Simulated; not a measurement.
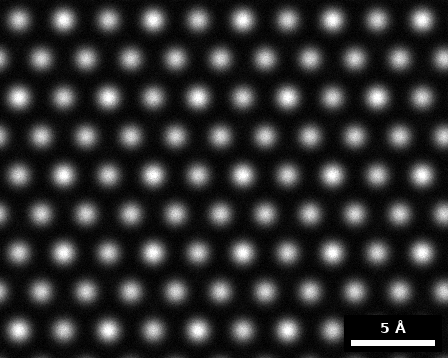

Dark-field STEM-like image of ThB$_{2}$Ir$_{3}$ (P6/mmm, No. 191) along [001]. Simulated incoherent Z contrast: every atom adds Z^1.7 spread by a probe of 0.94 Å full width; channelling and multiple scattering are left out. The display is stretched by a gamma of 0.8; percentages refer to the linear signal. Shot noise was added.

One planar defect was built into the perfect crystal by geometry alone, without relaxation. Host structure: coordinates from a relaxation at fixed volume with DFT PBEsol, scalar-relativistic, plane waves, PAW.

Question: Find the planar defect and say what kind it is.

Answer: A planar fault (a stacking fault or antiphase boundary) runs horizontally about 11 Å below the top edge. The part above it is shifted along the boundary by 1/2 of the 5.45 Å repeat of the rows (2.7 Å to the right, the same as to the left); both parts keep the same orientation.

Run time: a run of the PBEsol fixed-volume relaxation behind this (6 atoms in its input) took 5.9 s on 4 threads of Arm Neoverse V1, with a peak memory of 0.51 GiB. The host was shared with other jobs. The program was a development build.
